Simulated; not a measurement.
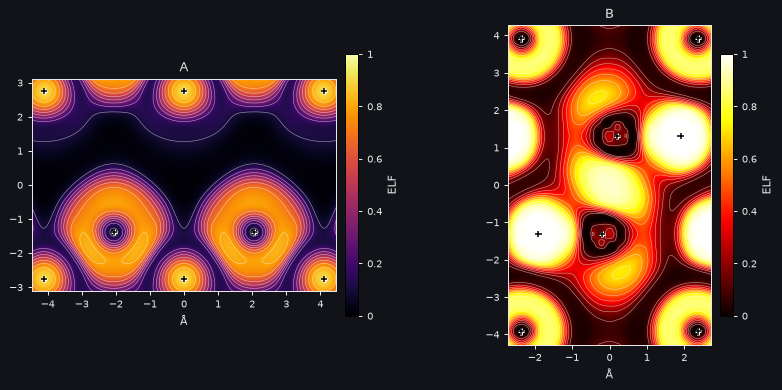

The electron localisation function of 2 systems, each on a plane through atoms (crosses mark nuclei in the plane).

The calculation used DFT r2SCAN, scalar-relativistic, plane waves, PAW.

System 1: MnSe, the (010) plane of the conventional cell. Space group I-4m2; changed on purpose from its base cell (strain +0.000 along x and y, -0.050 along z, atoms carried along); computed pressure about 7 GPa in this cell; spin-polarised.

System 2: SrAl2H2, the (110) plane of the conventional cell. Space group P-3m1.

```
Sr Al H
1.0
     4.52530    0.00000    0.00000
    -2.26265    3.91902    0.00000
     0.00000    0.00000    4.72140
Sr Al H
1 2 2
Direct
  0.00000 0.00000 0.00000
  0.33333 0.66667 0.45890
  0.66667 0.33333 0.54110
  0.33333 0.66667 0.09760
  0.66667 0.33333 0.90240
```

Match each panel to its system.

Panel A is system 1, MnSe: the plane holds Mn and Se. Mn–Se (2.48 Å): the ELF is about 0.55 at the midpoint. Panel B is system 2, SrAl2H2: the plane holds Sr, Al and H. Al–H (1.71 Å): the ELF climbs to about 1 towards the hydrogen.

Of two timed runs behind this (r2SCAN single point; inputs of 2 to 5 atoms), the shorter took 40 s of wall time and the longer 92 s, on one thread of Arm Neoverse V1. Launch command: `dft run input.yaml --threads 1 --pin off --max-ram 2560MiB --backend cpu --events-out ev --progress --plain --runs-dir out`. The hosts were shared, and the program was a development build.
